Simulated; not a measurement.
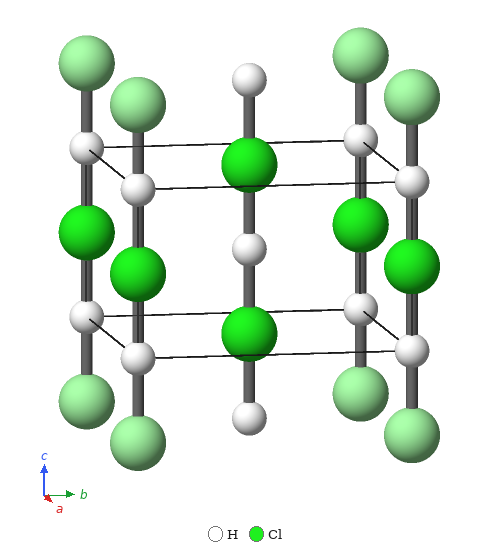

The image is a ball-and-stick drawing of a crystal, viewed slightly off an axis. The parallelepiped is the conventional unit cell. Atoms just outside the outline that bond to atoms inside are added, in fainter colours.

HCl, space group I4/mmm (No. 139), a = 4.820 Å, b = 4.820 Å, c = 2.957 Å, α = 90.00°, β = 90.00°, γ = 90.00°. Its origin is a structure based on an entry of the Crystallography Open Database. The cell was then strained or its atoms displaced on purpose. A calculation with the program used it as input.

This one geometry was computed with an electronic-structure code (DFT, plane waves, PAW) at three levels of theory: PBE, r2SCAN and HSE06.

How does the band gap change with the level of theory?

PBE: a gap of 2.95 eV, indirect; r2SCAN: a gap of 3.37 eV, indirect; HSE06: a gap of 4.25 eV, indirect.

Collect the results in a table.

| level | cutoff (eV) | k-mesh of the run's cell | gap (eV) | pressure (GPa) |
| --- | --- | --- | --- | --- |
| PBE | 420 | 10×10×10 | 2.95 | 5.8 |
| r2SCAN | 500 | 10×10×10 | 3.37 | 4.6 |
| HSE06 | 420 | 6×6×6 | 4.25 | 5.3 |

Gaps are taken on the k-mesh, the band path or extra points of each run.

Wall times with 2 atoms in the input: PBE single point, 2.2 s; r2SCAN single point, 5.4 s; HSE06 single point, 51 s. They ran on 4 threads of Arm Neoverse N1. The times give a sense of scale, and aren't a controlled comparison. The hosts were shared, and the program was a development build.
